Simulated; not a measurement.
Consider Mo12HI (slab).

```cif
data_structure
_symmetry_space_group_name_H-M 'P 1'
_symmetry_Int_Tables_number 1
_cell_length_a 5.4217
_cell_length_b 5.4217
_cell_length_c 24.1524
_cell_angle_alpha 90.000
_cell_angle_beta 90.000
_cell_angle_gamma 109.471
_cell_volume 669.35
loop_
_atom_site_label
_atom_site_type_symbol
_atom_site_fract_x
_atom_site_fract_y
_atom_site_fract_z
_atom_site_occupancy
Mo1 Mo 0.25000 0.25000 0.33123 1
Mo2 Mo 0.25000 0.75000 0.33123 1
Mo3 Mo 0.75000 0.25000 0.33123 1
Mo4 Mo 0.75000 0.75000 0.33123 1
Mo5 Mo 0.50102 0.49959 0.42092 1
Mo6 Mo 0.50153 0.99847 0.41846 1
Mo7 Mo 0.00022 0.49978 0.41936 1
Mo8 Mo 0.00041 0.99898 0.42092 1
Mo9 Mo 0.74291 0.75709 0.51173 1
Mo10 Mo 0.75362 0.25453 0.51103 1
Mo11 Mo 0.24547 0.74638 0.51103 1
Mo12 Mo 0.25373 0.24627 0.50776 1
I1 I 0.93030 0.56970 0.60621 1
H1 H 0.56059 0.93941 0.55518 1
```

Computed without spin polarisation.

All numbers below come from DFT PBE+D3(BJ), scalar-relativistic, plane waves, PAW.

> What will maps of the valence pseudo-density show?

Mo–H (1.93 Å): ρ at the midpoint is about 0.72 e/Å³.
Mo–I (2.82 Å): ρ at the midpoint is about 0.35 e/Å³.

> Does the calculation make it a metal, or give it a gap?

It has no gap at the Fermi level in this calculation.

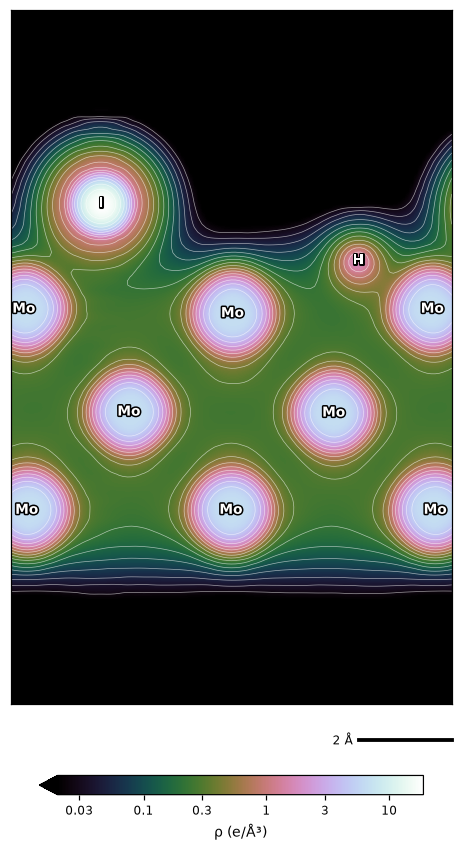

Computed valence pseudo-density on the (110) plane of the calculation cell, a cut from vacuum to vacuum. 

In a PAW calculation such maps are meaningful between the atoms, not at the nuclei.

Run time: the PBE+D3(BJ) single point behind this (14 atoms in its input) took 5.3 s on 4 threads of AMD EPYC 9R45 (Zen 5), with a peak memory of 1.7 GiB. The command was `dft run input.yaml --threads 4 --pin off --max-ram 12288MiB --backend cpu --events-out ev --progress --plain --runs-dir out`. The host was shared, so the time is rough. The program was a development build.
